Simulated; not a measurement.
# Run report: Bi$_{2}$S$_{3}$, band-structure calculation (part 1 of 2)

System: Bi$_{2}$S$_{3}$ (Pnma, 20 atoms in the cell).
Method: DFT PBE, spin-orbit coupling, plane waves, PAW.

The structure derives from an entry of the Crystallography Open Database.

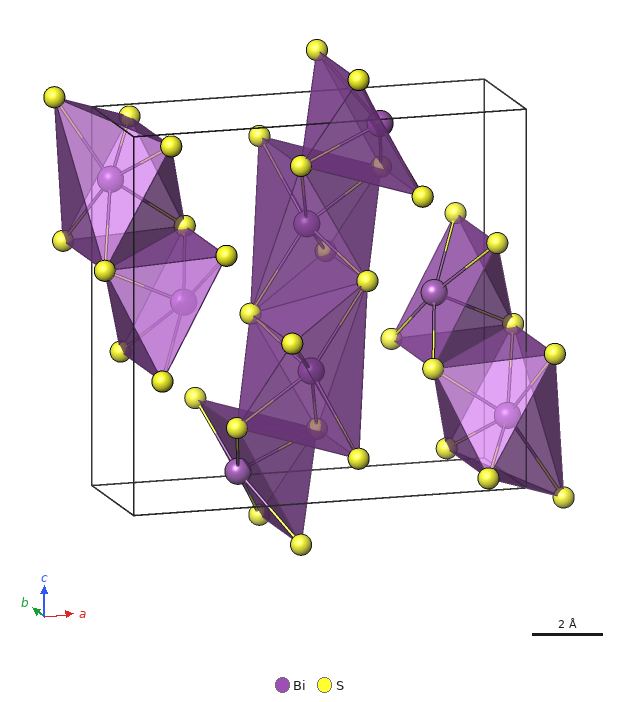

Figure 1. The structure (polyhedral view of the cell of the calculation, seen slightly off an axis; polyhedra are completed across the faces of the cell).

The input:
```yaml
crystal:
  lattice:
    - [11.8383111393, 0.0, 0.0]
    - [0.0, 4.0191801529, 0.0]
    - [0.0, 0.0, 11.1904437487]
  atoms:
    - { symbol: Bi, position: [0.4790570474, 0.25, 0.3269185055] }
    - { symbol: Bi, position: [0.0209429526, 0.75, 0.8269185055] }
    - { symbol: Bi, position: [0.9790570474, 0.25, 0.1730814945] }
    - { symbol: Bi, position: [0.5209429526, 0.75, 0.6730814945] }
    - { symbol: Bi, position: [0.3456712424, 0.75, 0.0323537622] }
    - { symbol: Bi, position: [0.1543287576, 0.25, 0.5323537622] }
    - { symbol: Bi, position: [0.8456712424, 0.75, 0.4676462378] }
    - { symbol: Bi, position: [0.6543287576, 0.25, 0.9676462378] }
    - { symbol: S, position: [0.2900029979, 0.25, 0.1902382953] }
    - { symbol: S, position: [0.2099970021, 0.75, 0.6902382953] }
    - { symbol: S, position: [0.7900029979, 0.25, 0.3097617047] }
    - { symbol: S, position: [0.7099970021, 0.75, 0.8097617047] }
    - { symbol: S, position: [0.54680401, 0.75, 0.1298967573] }
    - { symbol: S, position: [0.95319599, 0.25, 0.6298967573] }
    - { symbol: S, position: [0.04680401, 0.75, 0.3701032427] }
    - { symbol: S, position: [0.45319599, 0.25, 0.8701032427] }
    - { symbol: S, position: [0.3776326167, 0.75, 0.4460473027] }
    - { symbol: S, position: [0.1223673833, 0.25, 0.9460473027] }
    - { symbol: S, position: [0.8776326167, 0.75, 0.0539526973] }
    - { symbol: S, position: [0.6223673833, 0.25, 0.5539526973] }
basis:
  ecutwfc: 420
kpoints:
  mp_grid: { grid: [4, 8, 4] }
  band_path:
    path:
      - [[0.0, 0.0, 0.0], [0.5, 0.0, 0.0], [0.5, 0.5, 0.0], [0.0, 0.5, 0.0], [0.0, 0.0, 0.0], [0.0, 0.0, 0.5], [0.5, 0.0, 0.5], [0.5, 0.5, 0.5], [0.0, 0.5, 0.5], [0.0, 0.0, 0.5]]
      - [[0.5, 0.0, 0.0], [0.5, 0.0, 0.5]]
      - [[0.0, 0.5, 0.0], [0.0, 0.5, 0.5]]
      - [[0.5, 0.5, 0.0], [0.5, 0.5, 0.5]]
    npoints: 10
hamiltonian:
  xc: pbe
scf:
  occupations: { method: gaussian, width: 0.02 }
output:
  forces: true
  stress: true
  eigenvalues: true
  populations: true
  dos: { projected: true, de: 0.02 }
  bader: false
magnetization:
  noncollinear: true
  spin_orbit: true
```

Hardware: 8 threads of Arm Neoverse V2, 24 GiB of memory available, shared host.

Run as:
```bash
dft run input.yaml --threads 8 --pin off --max-ram 22528MiB --backend cpu --events-out ev --progress --plain --runs-dir out
```

What the program printed:
```
Engine: dft, aarch64-unknown-linux-gnu
Pseudopotentials: kind: paw_fr
Pseudopotential: Bi, paw_fr, valence charge 15, recommended cutoff 420 eV (normal), Bi.paw#standard-fr
Pseudopotential: S, paw_fr, valence charge 6, recommended cutoff 420 eV (normal), S.paw#standard-fr
Functional definition: PBE
  parameter kappa = 0.804
  parameter beta = 0.06672455060314922
  exchange = pbe_x(kappa = kappa, mu = beta*pi^2/3)
  correlation = pbe_c(beta = beta)
non-collinear run that drives no moment, with spin-orbit: no starting moment large enough to seed its density (crystal.atoms[].spin), no starting occupations that ask for one, no magnetisation constraint and no magnetic field, so the semilocal B_xc is pinned to zero
Crystal: 20 atoms, lattice volume = 532.445 Å³
Basis set: ecut = 420 eV, 10375 PW (Γ), exchange–correlation on 160×54×150 points (8 copies of the dense FFT grid, shifted against one another)
Bands: 232, of which v1, the nominal top of the filled ones, is band 192 counted from 1 (191 counted from 0)
Symmetry: 8 space group operations + 8 with time reversal
Magnetic group: BNS 62.442 (UNI 540), of the structure as read, at distance tolerance 8.1e-5 Å
k-points: 45 of 128
Projection manifold: j_resolved (fully-relativistic pseudo-atomic orbitals)
Non-local potential: Bi, projectors of the file, l = 0: 2, l = 1: 4, l = 2: 4, l = 3: 4
Non-local potential: S, projectors of the file, l = 0: 2, l = 1: 4, l = 2: 4
PAW form: soft (Blöchl's): semilocal exchange-correlation on the pseudo side does not see the compensation charge
PAW one-centre angular grid: Bi, 590 points (default); XC on 96 Gauss nodes
PAW one-centre angular grid: S, 110 points (default); XC on 64 Gauss nodes
Initial density: superposition of atomic densities (chi_scale 0.1, normalization cell, long waves kept (reshape's long-wave potential 0.02 eV rms))
Initial wavefunctions: pseudopotential atomic-orbital guess
Functional: x = pbe(κ = 0.804, μ = 0.2195149727645171), c = pbe(β = 0.06672455060314922)
SCF iter   1: F=—  HF=-110338.245976 eV  |F-HF|=—  |Δ(HF+E_count)|=         —  Δρ=2.72e-2  dr2=5.55e0  dr2_m=0.00e0 (ungated)  ethr=3.10e-3  |M|=0.00e0 ∫|m|=0.00e0 μB  |m|>n=0.0e0 m-floor=0.0e0 τ_xc=0.0e0  β_m=0.30  ⟨swp⟩=6.0  Hψ=24656  notcnv=0  defer=128
preconditioner: auto → Resta (q_TF=auto, 2.302 Å⁻¹)  ε∞=5.0  [insulator: Δε(μ)=1.220 eV  Ē_g=8.506 eV  σ=0.020 eV  W_gap=1.00  n_scr=118 (ndim 8)  ℏωp=17.0 eV  f_vac=0.007  D(μ)=0.00/eV (n_scr^D=0)  ε∞_Penn≈5.0]
spin=Noncollinear: Resta preconditioning applied to the charge; magnetization (m_x, m_y, m_z) channels mix plain (no charge-response kernel on spin).
SCF iter   2: F=—  HF=-110337.411706 eV  |F-HF|=—  |Δ(HF+E_count)|=   8.34e-1  Δρ=1.84e-2  dr2=2.22e0  dr2_m=0.00e0 (ungated)  ethr=2.89e-3  |M|=0.00e0 ∫|m|=0.00e0 μB  |m|>n=0.0e0 m-floor=0.0e0 τ_xc=0.0e0  β_m=0.55  ⟨swp⟩=1.0  Hψ=6030  notcnv=0  defer=594
SCF iter   3: F=—  HF=-110337.047124 eV  |F-HF|=—  |Δ(HF+E_count)|=   3.65e-1  Δρ=4.80e-3  dr2=1.16e-1  dr2_m=0.00e0 (ungated)  ethr=1.16e-3  |M|=0.00e0 ∫|m|=0.00e0 μB  |m|>n=0.0e0 m-floor=0.0e0 τ_xc=0.0e0  β_m=0.73  ⟨swp⟩=2.0  Hψ=6210  notcnv=0  defer=1530
SCF iter   4: F=—  HF=-110337.075234 eV  |F-HF|=—  |Δ(HF+E_count)|=   2.81e-2  Δρ=8.98e-4  dr2=6.00e-3  dr2_m=0.00e0 (ungated)  ethr=6.05e-5  |M|=0.00e0 ∫|m|=0.00e0 μB  |m|>n=0.0e0 m-floor=0.0e0 τ_xc=0.0e0  β_m=0.87  ⟨swp⟩=2.0  Hψ=6647  notcnv=0  defer=1530
SCF iter   5: F=—  HF=-110337.081391 eV  |F-HF|=—  |Δ(HF+E_count)|=   6.16e-3  Δρ=3.71e-4  dr2=1.67e-3  dr2_m=0.00e0 (ungated)  ethr=3.13e-6  |M|=0.00e0 ∫|m|=0.00e0 μB  |m|>n=0.0e0 m-floor=0.0e0 τ_xc=0.0e0  β_m=0.88  ⟨swp⟩=2.0  Hψ=7067  notcnv=0  defer=1530
SCF iter   6: F=—  HF=-110337.082315 eV  |F-HF|=—  |Δ(HF+E_count)|=   9.24e-4  Δρ=1.73e-4  dr2=3.91e-4  dr2_m=0.00e0 (ungated)  ethr=8.68e-7  |M|=0.00e0 ∫|m|=0.00e0 μB  |m|>n=0.0e0 m-floor=0.0e0 τ_xc=0.0e0  β_m=0.88  ⟨swp⟩=2.0  Hψ=6448  notcnv=0  defer=1530
SCF iter   7: F=—  HF=-110337.082576 eV  |F-HF|=—  |Δ(HF+E_count)|=   2.61e-4  Δρ=4.99e-5  dr2=2.43e-5  dr2_m=0.00e0 (ungated)  ethr=2.04e-7  |M|=0.00e0 ∫|m|=0.00e0 μB  |m|>n=0.0e0 m-floor=0.0e0 τ_xc=0.0e0  β_m=0.94  ⟨swp⟩=2.0  Hψ=6239  notcnv=0  defer=1530
SCF iter   8: F=—  HF=-110337.082541 eV  |F-HF|=—  |Δ(HF+E_count)|=   3.51e-5  Δρ=2.05e-5  dr2=5.32e-6  dr2_m=0.00e0 (ungated)  ethr=1.26e-8  |M|=0.00e0 ∫|m|=0.00e0 μB  |m|>n=0.0e0 m-floor=0.0e0 τ_xc=0.0e0  β_m=0.89  ⟨swp⟩=2.0  Hψ=7698  notcnv=0  defer=1530
SCF iter   9: F=—  HF=-110337.082544 eV  |F-HF|=—  |Δ(HF+E_count)|=   2.65e-6  Δρ=6.83e-6  dr2=4.33e-7  dr2_m=0.00e0 (ungated)  ethr=2.77e-9  |M|=0.00e0 ∫|m|=0.00e0 μB  |m|>n=0.0e0 m-floor=0.0e0 τ_xc=0.0e0  β_m=0.89  ⟨swp⟩=2.0  Hψ=6665  notcnv=0  defer=1530
SCF iter  10: F=-110337.082544 eV  HF=-110337.082544 eV  |F-HF|=3.34e-8  |Δ(HF+E_count)|=   2.95e-7  Δρ=1.99e-6  dr2=3.23e-8  dr2_m=0.00e0 (ungated)  ethr=5.21e-11  |M|=0.00e0 ∫|m|=0.00e0 μB  |m|>n=0.0e0 m-floor=0.0e0 τ_xc=0.0e0  ⟨swp⟩=11.2  Hψ=27244  notcnv=0
SCF 1 converged in 10 iterations: F = -110337.082544 eV  dr2 = 3.23e-8
  greatest PAW one-centre occupation: 0.989 electrons in one spin orbital (limit 2), on the Bi atom at site 5 (counted from 0), in its partial waves of l = 2
```

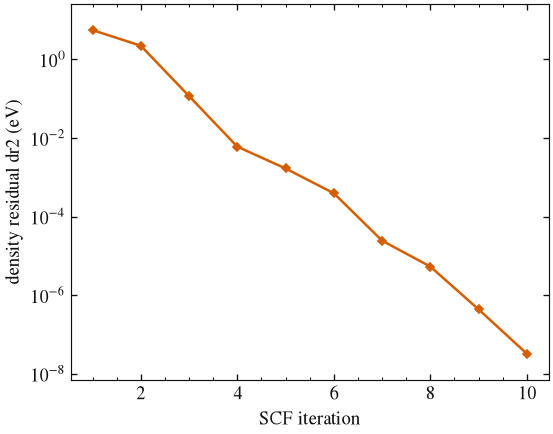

Figure 2. Convergence of the self-consistent field: density residual dr2 against the SCF iteration. The residual falls at every step.

```
NSCF: frozen V_eff on 124 k-points
WARN: pass on a band path, mesh or list of k-points: the 124 k-points are solved 48 at a time at the most, because the 19.20 GiB of host memory that the pass is priced against does not hold them all with the solver's workspace as planned. The pass can take longer, above all where fewer k-points are solved at a time than the run has threads. As a rule a larger memory budget leaves room for more at once. The budget is what a run with no `--max-ram-frac` typed is planned for, 0.8 of the host's memory or its container's limit. More memory there lifts it, and so does a share over 0.88 that is typed (of such a share the budget is ten elevenths): it raises the run's memory maximum, which was set by `hard-limit-fraction`, `--max-ram-frac`'s share of the host's memory or its container's limit, at most the whole, as far as the next of its terms, where there is one: `probe`, the memory found free on the host or within its container's limit (plus what this process already holds); `override`, `--max-ram` where it is given. Any share over 0.8 that is typed lifts the line past which a step that moves the results is taken, a check withheld or the run refused, where the run's maximum is over that line (a solve whose refusal would end the run behind finished work has the maximum for that line already, as a rule); one under the present maximum lowers that maximum, and the budget with it
SCF converged after 10 iterations
Magnetization: |M| = 0.0000 μB,  M = (+0.0000, +0.0000, +0.0000) μB
Absolute magnetization: 0.0000 μB (∫|m|)
  site 0: m = (+0.0000, +0.0000, +0.0000) μB, |m| = 0.0000 μB  (R = 1.11 Å)
  site 1: m = (+0.0000, +0.0000, +0.0000) μB, |m| = 0.0000 μB  (R = 1.11 Å)
  site 2: m = (+0.0000, +0.0000, +0.0000) μB, |m| = 0.0000 μB  (R = 1.11 Å)
  site 3: m = (+0.0000, +0.0000, +0.0000) μB, |m| = 0.0000 μB  (R = 1.11 Å)
  site 4: m = (+0.0000, +0.0000, +0.0000) μB, |m| = 0.0000 μB  (R = 1.08 Å)
  site 5: m = (+0.0000, +0.0000, +0.0000) μB, |m| = 0.0000 μB  (R = 1.08 Å)
  site 6: m = (+0.0000, +0.0000, +0.0000) μB, |m| = 0.0000 μB  (R = 1.08 Å)
  site 7: m = (+0.0000, +0.0000, +0.0000) μB, |m| = 0.0000 μB  (R = 1.08 Å)
  site 8: m = (+0.0000, +0.0000, +0.0000) μB, |m| = 0.0000 μB  (R = 1.12 Å)
  site 9: m = (+0.0000, +0.0000, +0.0000) μB, |m| = 0.0000 μB  (R = 1.12 Å)
  site 10: m = (+0.0000, +0.0000, +0.0000) μB, |m| = 0.0000 μB  (R = 1.12 Å)
  site 11: m = (+0.0000, +0.0000, +0.0000) μB, |m| = 0.0000 μB  (R = 1.12 Å)
  site 12: m = (+0.0000, +0.0000, +0.0000) μB, |m| = 0.0000 μB  (R = 1.08 Å)
  site 13: m = (+0.0000, +0.0000, +0.0000) μB, |m| = 0.0000 μB  (R = 1.08 Å)
  site 14: m = (+0.0000, +0.0000, +0.0000) μB, |m| = 0.0000 μB  (R = 1.08 Å)
  site 15: m = (+0.0000, +0.0000, +0.0000) μB, |m| = 0.0000 μB  (R = 1.08 Å)
  site 16: m = (+0.0000, +0.0000, +0.0000) μB, |m| = 0.0000 μB  (R = 1.11 Å)
  site 17: m = (+0.0000, +0.0000, +0.0000) μB, |m| = 0.0000 μB  (R = 1.11 Å)
  site 18: m = (+0.0000, +0.0000, +0.0000) μB, |m| = 0.0000 μB  (R = 1.11 Å)
  site 19: m = (+0.0000, +0.0000, +0.0000) μB, |m| = 0.0000 μB  (R = 1.11 Å)
Free energy (F): -110337.082544 eV
Harris-Foulkes:  -110337.082544 eV  (|F-HF|=3.34e-8)
Internal energy: -110337.082544 eV  (E = F + TS)
E sigma→0 (E₀):  -110337.082544 eV
Fermi energy:    7.361221 eV
--- Per-component energies (eV) ---
  E_band       = -1029.211598
  E_kinetic    = 3687.017037
  E_local      = -15016.943295  (includes V_loc(G=0)·N_el)
  E_nonlocal   = 4847.307201
  E_hartree    = 5005.626975
  E_xc         = -2378.411883
  E_vxc        = -2202.862135  (∫ρ·V_xc dr)
  E_paw        = -92846.793383  (= ΣΔE_a)
  E_vpaw       = -2354.986556  (= ΣTr[D̂ρ^β])
  E_aug_tail   = -0.002947  (compensation charges beyond the density's cutoff)
  E_ewald      = -13634.882250
  E_smearing   = -0.000000  (= −TS)
  E_closure    = 0.000000  (closes the sum)
  Σ components = -110337.082544   (vs F -110337.082544, Δ=0.00e0)
--- Forces (eV/Å), atoms counted from 1 ---
  atom   1  Bi    -0.00041619    -0.00000000    -0.00300247
  atom   2  Bi     0.00041619     0.00000000    -0.00300247
  atom   3  Bi    -0.00041619    -0.00000000     0.00300247
  atom   4  Bi     0.00041619    -0.00000000     0.00300247
  atom   5  Bi     0.05155831     0.00000000    -0.00124016
  atom   6  Bi    -0.05155831     0.00000000    -0.00124016
  atom   7  Bi     0.05155831     0.00000000     0.00124016
  atom   8  Bi    -0.05155831     0.00000000     0.00124016
  atom   9  S     -0.04378584     0.00000000     0.03918956
  atom  10  S      0.04378584     0.00000000     0.03918956
  atom  11  S     -0.04378584     0.00000000    -0.03918956
  atom  12  S      0.04378584     0.00000000    -0.03918956
  atom  13  S     -0.01898123     0.00000000    -0.01591407
  atom  14  S      0.01898123     0.00000000    -0.01591407
  atom  15  S     -0.01898123     0.00000000     0.01591407
  atom  16  S      0.01898123     0.00000000     0.01591407
  atom  17  S     -0.04601007    -0.00000000    -0.01465439
  atom  18  S      0.04601007    -0.00000000    -0.01465439
  atom  19  S     -0.04601007     0.00000000     0.01465439
  atom  20  S      0.04601007     0.00000000     0.01465439
  max |Σ_I F_I| component: 1.39e-17 eV/Å
--- Stress (GPa, compression-positive) ---
        0.309302       0.000000       0.000000
        0.000000       0.517987       0.000000
        0.000000       0.000000       0.504002
  P = ⅓ Tr σ = 0.4438 GPa (4.438 kbar)
--- Band table (eV; the first three rows and the last of 45) ---
```
